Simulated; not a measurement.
Consider GaP.

```yaml
crystal:
  lattice:
    - [0.00000, -2.75254, 2.75254]
    - [0.00000, 8.61116, 8.61116]
    - [-5.50507, 0.00000, 0.00000]
  atoms:
    - { symbol: Ga, position: [0.00000, 0.76026, 0.00000] }
    - { symbol: Ga, position: [0.50000, 0.92009, 0.50000] }
    - { symbol: Ga, position: [0.00000, 0.07991, 0.00000] }
    - { symbol: Ga, position: [0.50000, 0.23974, 0.50000] }
    - { symbol: Ga, position: [0.00000, 0.39956, 0.00000] }
    - { symbol: Ga, position: [0.50000, 0.60044, 0.50000] }
    - { symbol: P, position: [0.00000, 0.92009, 0.25000] }
    - { symbol: P, position: [0.50000, 0.07991, 0.75000] }
    - { symbol: P, position: [0.00000, 0.23974, 0.25000] }
    - { symbol: P, position: [0.50000, 0.39956, 0.75000] }
    - { symbol: P, position: [0.00000, 0.60044, 0.25000] }
    - { symbol: P, position: [0.50000, 0.76026, 0.75000] }
```

Space group Pmn2₁; not relaxed (largest force 1.3 eV/Å).

These are results of DFT PBE, scalar-relativistic, plane waves, PAW, not measurements.

### What can the converged valence pseudo-density and electron localisation function tell about the bonding?

Ga–P (2.38 Å): ρ at the midpoint is about 0.53 e/Å³; the ELF peaks at about 0.90 in the valence shell of P, 0.9 Å from its nucleus, and is about 0.75 at the midpoint.

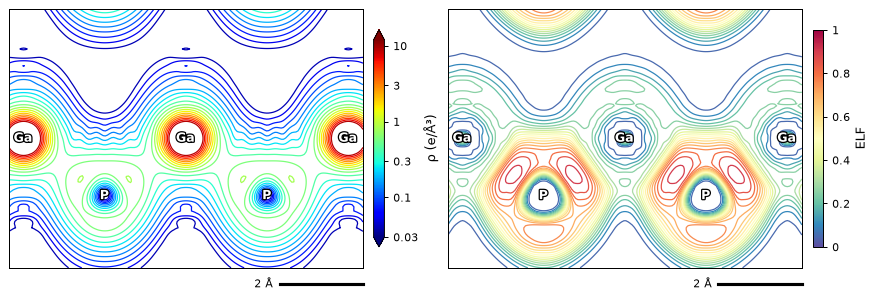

Computed valence pseudo-density and electron localisation function on the (010) plane of the conventional cell, in this order. 

Core electrons are frozen (PAW), and the valence fields are smoothed inside the atomic spheres.

Run time: the PBE single point behind this (12 atoms in its input) took 21 s on 2 threads of Intel Xeon Platinum 8259CL (Skylake/Cascade Lake), with a peak memory of 0.69 GiB. Command: `dft run input.yaml --threads 2 --pin off --max-ram 5120MiB --backend cpu --events-out ev --progress --plain --runs-dir out`. The host was shared, and the program was a development build.
